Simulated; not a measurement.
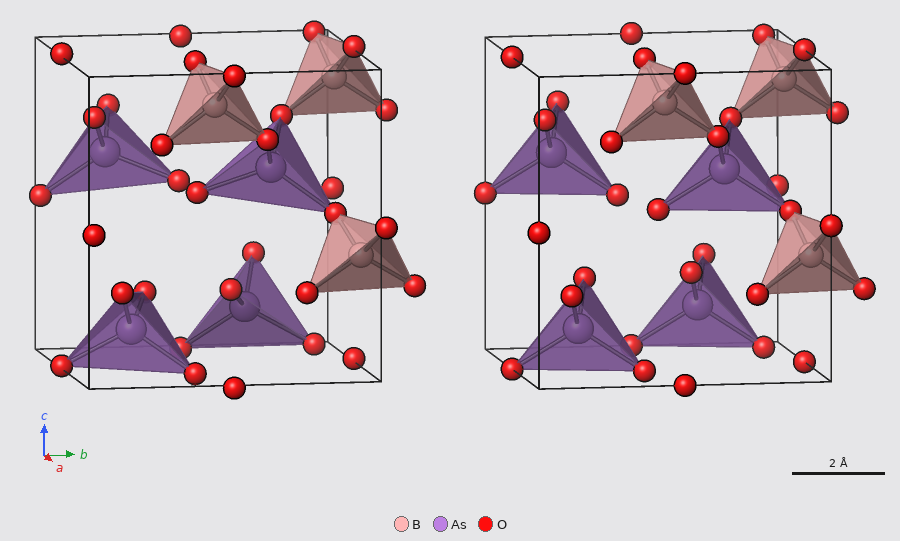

Two geometries of a defect cell of composition B$_{3}$As$_{4}$O$_{16}$, drawn at one scale. One is the start of a relaxation, the other its converged end. A polyhedral model of the cell of the calculation (origin shifted), seen slightly off an axis.

Level of theory: DFT PBE, scalar-relativistic, plane waves, PAW. Settings: plane-wave cutoff 420 eV; k-point mesh 4 × 4 × 4; occupations gaussian; smearing width 0.05 eV; no spin polarisation; atoms relaxed in a fixed cell; force threshold 0.02 eV/Å; at most 50 steps.

Question: Which geometry has the lower energy?

Answer: The left one is the relaxed one. Case: B vacancy, atoms relaxed. The largest moves, 0.47 Å, are those of O atoms. Largest moves by element: O 0.47 Å, As 0.10 Å, B 0.05 Å. The lattice vectors keep their values. Among the contacts that change: As–O 1.711 → 1.739 Å, B–O 1.480 → 1.458 Å, B–O 1.480 → 1.500 Å, As–O 1.711 → 1.702 Å. Among the angles between lasting bonds that change: O–As–O 115.5° → 125.1°, O–As–O 106.5° → 100.1°, O–B–O 114.3° → 119.6°. After 8 accepted moves (9 points after the start) the energy has fallen by 0.790 eV per cell of the calculation. The largest force component goes from 0.76 to 0.013 eV/Å. The line search rejected the trial step at point 5 of the run, counted from 0.

Limits of the set-up: the cell has an odd number of electrons but was run without spin polarisation; the periodic images lie only 6.5 Å apart, so the values are limited by the cell's size.

Time and hardware: the PBE relaxation behind this (23 atoms in its input) needed 2.9 min of wall time on 4 threads of Arm Neoverse V2, with a peak memory of 1.1 GiB. The command was `dft run input.yaml --threads 4 --pin off --max-ram 9216MiB --backend cpu --events-out ev --progress --plain --runs-dir out`. The host was shared, and the program was a development build.
